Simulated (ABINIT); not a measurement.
# I: optical-spectrum calculation (part 2 of 2)

The same run, continued: I (C2/m, 1 atom in the cell); Kohn-Sham DFT of a periodic cell, LDA, PseudoDojo NC SR LDA v0.4.1 standard, no spin polarisation (ABINIT 10.8.3); cutoff 1061.24 eV, 8×8×12 k-mesh, fermi-dirac of 0.05 eV. The structure derives from a Materials Project entry.

### Log, continued
```
 cartesian forces (hartree/bohr) at end:
    1     -0.00000000000000    -0.00000000000000    -0.00000000000000
 frms,max,avg= 0.0000000E+00 0.0000000E+00   0.000E+00  0.000E+00  0.000E+00 h/b

 cartesian forces (eV/Angstrom) at end:
    1     -0.00000000000000    -0.00000000000000    -0.00000000000000
 frms,max,avg= 0.0000000E+00 0.0000000E+00   0.000E+00  0.000E+00  0.000E+00 e/A
 length scales=  1.889726125908  1.889726125908  1.889726125908 bohr
              =  1.000000000000  1.000000000000  1.000000000000 angstroms
 Fermi (or HOMO) energy (hartree) =   0.09552   Average Vxc (hartree)=  -0.33459
 Eigenvalues (hartree) for nkpt= 222  k points:
 kpt#   1, nband=  8, wtk=  0.00130, kpt=  0.0000  0.0000  0.0000 (reduced coord)
  -0.42869    0.04543    0.07439    0.21647    0.26302    0.37048    0.45299    0.47615
      occupation numbers for kpt#   1
   2.00000    2.00000    1.99998    0.00000    0.00000    0.00000    0.00000    0.00000
 prteigrs : prtvol=0 or 1, do not print more k-points.

--- !EnergyTerms
iteration_state     : {dtset: 1, }
comment             : Components of total free energy in Hartree
kinetic             :  3.16023715855910E+00
hartree             :  9.99413545767466E-01
xc                  : -3.96409761328803E+00
Ewald energy        : -1.10156050260660E+01
psp_core            :  4.87155416596642E-01
local_psp           : -4.69304283776250E+00
non_local_psp       :  2.01420622661064E+00
internal            : -1.30117331295826E+01
'-kT*entropy'       : -1.46894416352926E-04
total_energy        : -1.30118800239990E+01
total_energy_eV     : -3.54071293119401E+02
band_energy         : -7.10561796141725E-01
...

 Cartesian components of stress tensor (hartree/bohr^3)
  sigma(1 1)= -1.46971650E-05  sigma(3 2)=  0.00000000E+00
  sigma(2 2)=  7.50886762E-06  sigma(3 1)=  1.14326886E-05
  sigma(3 3)= -2.08315481E-05  sigma(2 1)=  0.00000000E+00

-Cartesian components of stress tensor (GPa)         [Pressure=  2.7479E-01 GPa]
- sigma(1 1)= -4.32405523E-01  sigma(3 2)=  0.00000000E+00
- sigma(2 2)=  2.20918513E-01  sigma(3 1)=  3.36361312E-01
- sigma(3 3)= -6.12885306E-01  sigma(2 1)=  0.00000000E+00

================================================================================
== DATASET  2 ==================================================================

--- !DatasetInfo
iteration_state: {dtset: 2, }
dimensions: {natom: 1, nkpt: 222, mband: 20, nsppol: 1, nspinor: 1, nspden: 1, mpw: 2889, }
cutoff_energies: {ecut:  39.0, pawecutdg:  -1.0, }
electrons: {nelect:   7.00000000E+00, charge:   0.00000000E+00, occopt:   3.00000000E+00, tsmear:   1.83746611E-03, }
meta: {optdriver: 0, ionmov: 0, optcell: 0, iscf: -3, paral_kgb: 0, }
...

 mkfilename : getden/=0, take file _DEN from output of DATASET   1.

 Exchange-correlation functional for the present dataset will be:
  LDA: Perdew-Wang 92 LSD fit to Ceperley-Alder data - ixc=7
  J.P.Perdew and Y.Wang, PRB 45, 13244 (1992)

 Real(R)+Recip(G) space primitive vectors, cartesian coordinates (Bohr,Bohr^-1):
 R(1)=  4.3368550 -6.6690872 -0.3617717  G(1)=  0.1222937 -0.0749728  0.0839483
 R(2)=  4.3368550  6.6690872 -0.3617717  G(2)=  0.1222937  0.0749728  0.0839483
 R(3)= -3.1086822  0.0000000  4.5286458  G(3)=  0.0195389  0.0000000  0.2342290
 Unit cell volume ucvol=  2.4696226E+02 bohr^3
 Angles (23,13,12)=  1.10222309E+02  1.10222309E+02  1.13747023E+02 degrees

 getcut: wavevector=  0.0000  0.0000  0.0000  ngfft=  48  48  32
         ecut(hartree)=     39.000   => boxcut(ratio)=   2.07227
--------------------------------------------------------------------------------

================================================================================

--- !BeginCycle
iteration_state: {dtset: 2, }
solver: {iscf: -3, nstep: 120, nline: 4, wfoptalg: 0, }
tolerances: {tolwfr: 1.00E-12, }
...

     iter   Etot(hartree)      deltaE(h)  residm     vres2
 Non-SCF case, kpt    1 (  0.00000  0.00000  0.00000), residuals and eigenvalues=
  3.80E-13  4.49E-13  3.21E-13  2.96E-13  5.50E-13  7.66E-14  7.69E-13  6.76E-13
  3.86E-13  1.38E-13  1.73E-13  2.61E-13  3.71E-13  6.84E-13  4.70E-13  6.63E-13
  1.78E-10  3.03E-10  5.27E-10  6.37E-07
 -4.2869E-01  4.5433E-02  7.4395E-02  2.1647E-01  2.6302E-01  3.7048E-01
  4.5299E-01  4.7615E-01  5.1159E-01  6.4878E-01  6.5305E-01  8.1249E-01
  8.1378E-01  8.9623E-01  9.7655E-01  1.1304E+00  1.1860E+00  1.1895E+00
  1.1924E+00  1.2301E+00
 prteigrs : prtvol=0 or 1, do not print more k-points.

--- !ResultsGS
iteration_state: {dtset: 2, }
comment   : Summary of ground state results
lattice_vectors:
- [  4.3368550,  -6.6690872,  -0.3617717, ]
- [  4.3368550,   6.6690872,  -0.3617717, ]
- [ -3.1086822,   0.0000000,   4.5286458, ]
lattice_lengths: [   7.96341,    7.96341,    5.49295, ]
lattice_angles: [110.222, 110.222, 113.747, ] # degrees, (23, 13, 12)
lattice_volume:   2.4696226E+02
convergence: {deltae:  0.000E+00, res2:  0.000E+00, residm:  9.997E-13, diffor:  0.000E+00, }
etotal    :  -1.30118800E+01
entropy   :   0.00000000E+00
fermie    :   9.55227612E-02
cartesian_stress_tensor: null
pressure_GPa: null
xred      :
- [  5.0000E-01,   5.0000E-01,   5.0000E-01,  I]
cartesian_forces: null
force_length_stats: {min: null, max: null, mean: null, }
...

 Integrated electronic density in atomic spheres:
 ------------------------------------------------
 Atom  Sphere_radius  Integrated_density
    1        2.00000          2.84652774
================================================================================

 ----iterations are completed or convergence reached----

 Mean square residual over all n,k,spin=   42.446E-14; max=  99.975E-14
 reduced coordinates (array xred) for    1 atoms
       0.500000000000      0.500000000000      0.500000000000

 cartesian coordinates (angstrom) at end:
    1      1.47244294000000    -0.00000000000000     1.00678673500000
 length scales=  1.889726125908  1.889726125908  1.889726125908 bohr
              =  1.000000000000  1.000000000000  1.000000000000 angstroms
 Eigenvalues (hartree) for nkpt= 222  k points:
 kpt#   1, nband= 20, wtk=  0.00130, kpt=  0.0000  0.0000  0.0000 (reduced coord)
  -0.42869    0.04543    0.07439    0.21647    0.26302    0.37048    0.45299    0.47615
   0.51159    0.64878    0.65305    0.81249    0.81378    0.89623    0.97655    1.13042
   1.18600    1.18955    1.19245    1.23012
      occupation numbers for kpt#   1
   2.00000    2.00000    1.99998    0.00000    0.00000    0.00000    0.00000    0.00000
   0.00000    0.00000    0.00000    0.00000    0.00000    0.00000    0.00000    0.00000
   0.00000    0.00000    0.00000    0.00000
 prteigrs : prtvol=0 or 1, do not print more k-points.

--- !EnergyTerms
iteration_state     : {dtset: 2, }
comment             : Components of total free energy in Hartree
kinetic             :  3.16023707785544E+00
hartree             :  9.99413545767466E-01
xc                  : -3.96409761328803E+00
Ewald energy        : -1.10156050260660E+01
psp_core            :  4.87155416596642E-01
local_psp           : -4.69304283776250E+00
non_local_psp       :  2.01420628607891E+00
internal            : -1.30117331508180E+01
'-kT*entropy'       : -1.46894418826073E-04
total_energy        : -1.30118800452369E+01
...

--- !EnergyTermsDC
iteration_state     : {dtset: 2, }
comment             : '"Double-counting" decomposition of free energy'
band_energy         : -7.10561797402785E-01
Ewald energy        : -1.10156050260660E+01
psp_core            :  4.87155416596642E-01
xc_dc               : -1.77272172270736E+00
internal            : -1.30117331295795E+01
'-kT*entropy'       : -1.46894418826073E-04
total_energy_dc     : -1.30118800239983E+01
...

================================================================================
== DATASET  3 ==================================================================

--- !DatasetInfo
iteration_state: {dtset: 3, }
dimensions: {natom: 1, nkpt: 222, mband: 16, nsppol: 1, nspinor: 1, nspden: 1, mpw: 2889, }
cutoff_energies: {ecut:  39.0, pawecutdg:  -1.0, }
electrons: {nelect:   7.00000000E+00, charge:   0.00000000E+00, occopt:   3.00000000E+00, tsmear:   1.83746611E-03, }
meta: {optdriver: 8, wfk_task: 7, }
...

 mkfilename : getwfk/=0, take file _WFK from output of DATASET   2.

 Exchange-correlation functional for the present dataset will be:
  LDA: Perdew-Wang 92 LSD fit to Ceperley-Alder data - ixc=7
  J.P.Perdew and Y.Wang, PRB 45, 13244 (1992)

--------------------------------------------------------------------------------

 Computation of velocity matrix elements (DDK)

 Parameters extracted from the Abinit header:
    ecut:     39.0
    nkpt:    768
    mband:   20
    nsppol:  1
    nspinor: 1
    useylm:  0
    inclvkb: 2
    bmin: 1, bmax: 20
    Computing diagonal and off-diagonal matrix elements
    Between band index bmin: 1, bmax: 20

== END DATASET(S) ==============================================================
================================================================================

 -outvars: echo values of variables after computation  --------
            acell      1.8897261259E+00  1.8897261259E+00  1.8897261259E+00 Bohr
           etotal1    -1.3011880024E+01
           etotal2    -1.3011880024E+01
           etotal3     0.0000000000E+00
            fcart1    -0.0000000000E+00 -0.0000000000E+00 -0.0000000000E+00
            fcart3     0.0000000000E+00  0.0000000000E+00  0.0000000000E+00
            rprim      2.2949648400E+00 -3.5291289600E+00 -1.9144133000E-01
                       2.2949648400E+00  3.5291289600E+00 -1.9144133000E-01
                      -1.6450438000E+00  0.0000000000E+00  2.3964561300E+00
           strten1    -1.4697165001E-05  7.5088676217E-06 -2.0831548131E-05
                       0.0000000000E+00  1.1432688603E-05  0.0000000000E+00
           strten3     0.0000000000E+00  0.0000000000E+00  0.0000000000E+00
                       0.0000000000E+00  0.0000000000E+00  0.0000000000E+00
           xangst      1.4724429400E+00 -3.9095877888E-17  1.0067867350E+00
             xred      5.0000000000E-01  5.0000000000E-01  5.0000000000E-01
 Calculation completed.
```

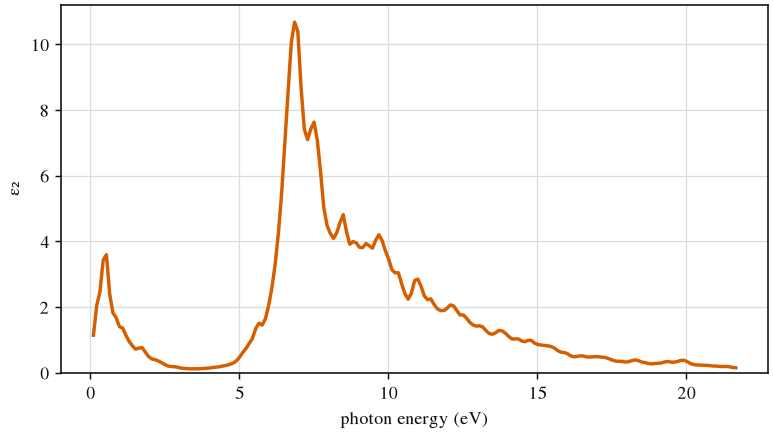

**Figure 1.** Imaginary part of the dielectric function (first component that the program prints). The highest peak, 10.7, lies at 6.86 eV.

The run was set up as follows.

### The input
```
# Datasets
ndtset 3

# Pseudopotentials
pp_dirpath "./"
pseudos "I.upf"

# Structure
acell 3*1.0 Angstrom
rprim
     2.2949648400    -3.5291289600    -0.1914413300
     2.2949648400     3.5291289600    -0.1914413300
    -1.6450438000     0.0000000000     2.3964561300
ntypat 1
znucl 53
natom 1
typat 1
chkprim 0
chksymtnons 0
tolsym 1.0e-6
xred
            1/2            1/2            1/2

# Plane-wave basis
ecut 39.0
ecutsm 0.5

# k points
ngkpt 8 8 12
nshiftk 1
shiftk 0.0 0.0 0.0
istwfk *1

# Exchange and correlation
ixc 7

# Bands and occupations
occopt 3
tsmear 0.05 eV

# SCF cycle
nstep 80

# Output
iomode 3
prteig 0
prtebands 0

# Dataset 1: ground state
nband1 8
tolvrs1 1.0e-12
prtden1 1
prtwf1 0
kptopt1 1

# Dataset 2: empty bands at fixed density
iscf2 -3
getden2 1
nband2 20
nbdbuf2 4
tolwfr2 1.0e-12
nstep2 120
prtden2 0
kptopt2 1

# Dataset 3: wave functions and velocity matrix elements in the full zone
optdriver3 8
wfk_task3 "wfk_optics_fullbz"
getwfk3 2
nband3 16
kptopt3 1
prtevk3 1
inclvkb3 2
```

### File optic.abi
```
&FILES
 ddkfile_1 = 'runo_DS3_1_EVK.nc',
 ddkfile_2 = 'runo_DS3_2_EVK.nc',
 ddkfile_3 = 'runo_DS3_3_EVK.nc',
 wfkfile = 'runo_DS3_WFK.nc'
/
&PARAMETERS
 broadening = 0.005512,
 domega = 0.002,
 maxomega = 0.8,
 scissor = 0.000000,
 tolerance = 0.002
/
&COMPUTATIONS
 num_lin_comp = 3,
 lin_comp = 11,22,33,
 num_nonlin_comp = 0
/
```

Command:
```bash
abinit run.abi > log 2>&1
optic optic.abi > optic.log 2>&1
```

### Summary

```tsv
quantity	value
outcome	converged
space group (tolerance 0.01 Å)	C2/m (12)
electrons treated	7
free energy	−354.0713 eV
Fermi energy	2.599 eV
gap on the k-point mesh	none (metallic)
pressure	0.27 GPa
largest force (length of the vector)	under 0.001 eV/Å
hardware	1 thread of Arm Neoverse V1, 112 GiB of memory available, shared host
wall time	6.4 min
peak memory	0.78 GiB
```

### Notes

Settings chosen away from the usual ones: ecut_ha set to 39.0 (from 26). Points of doubt noted for this run: no intraband term. The cell holds an odd number of electrons but the run has no spin polarisation, so a band is left half filled.
